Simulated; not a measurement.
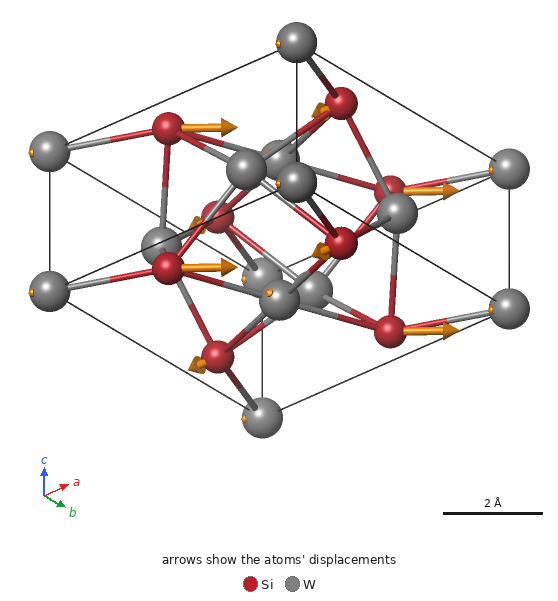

One vibrational mode of crystalline Si2W3 at the zone centre. The orange arrows give the relative displacements of the atoms. A ball-and-stick model of the cell of the calculation, seen from a free direction.

These are results of an electronic-structure code, DFT PBE, scalar-relativistic, plane waves, PAW, not measurements. Set-up: plane-wave cutoff 420 eV; k-point mesh 6 × 6 × 12; occupations gaussian; smearing width 0.15 eV; no spin polarisation.

**Give the symmetry, activity and frequency of this mode.**

This is the E_u mode (doubly degenerate; one member of the set is drawn) at 401 cm⁻¹, optical level 18 of 20, counted from below, infrared-active by symmetry. The W (4h) atoms hardly move; it stretches the Si–W bonds (2.58 Å); the kinetic energy is shared as Si 94 %, W 6 %. In this calculation the crystal has no gap, so free carriers would screen its infrared response.

Timing: the PBE phonon run behind this took 11 min of wall time on 2 threads of Intel Xeon at 2.5 GHz (Skylake/Cascade Lake), with a peak memory of 1.2 GiB. The host was shared, so the time is rough. The program was a development build.
